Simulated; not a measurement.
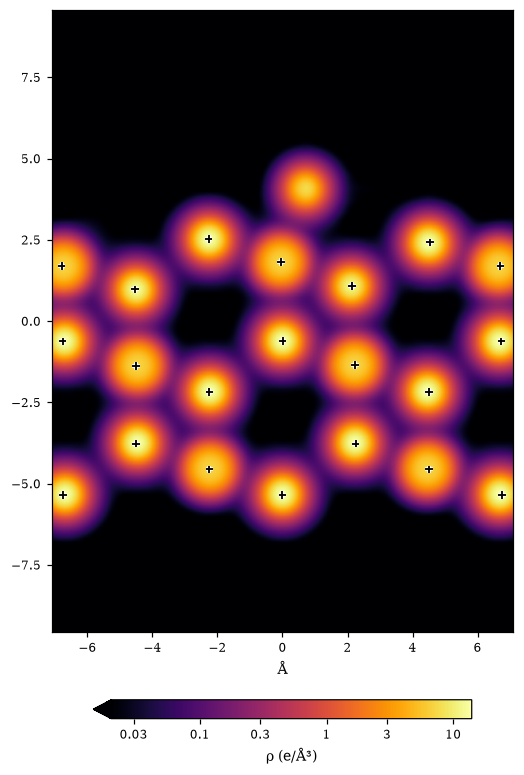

The valence electron density on a plane through atoms (crosses mark nuclei in the plane).

The calculation used DFT PBE, scalar-relativistic, plane waves, PAW.

Candidates:
A. CaF$_{2}$ (slab), a = 7.79 Å, b = 7.79 Å, c = 28.02 Å, α = 90.00°, β = 90.00°, γ = 120.00°. Not relaxed (largest force component 1.3 eV/Å).
B. Ca$_{12}$BF$_{27}$ (slab), a = 7.79 Å, b = 7.79 Å, c = 28.02 Å, α = 90.00°, β = 90.00°, γ = 120.00°. 

Question: Which candidate gave the map?

Answer: Candidate B: Ca$_{12}$BF$_{27}$ on the (110) plane of the calculation cell, a cut from vacuum to vacuum, which holds F and Ca. Ca–F (2.29 Å): ρ is about 0.28 e/Å³ halfway.

Of two timed runs behind this (PBE single point), the shorter took 14 s of wall time and the longer 17 s, on 4 threads of Intel Xeon 6975P-C (Granite Rapids). Shared hosts; development build.
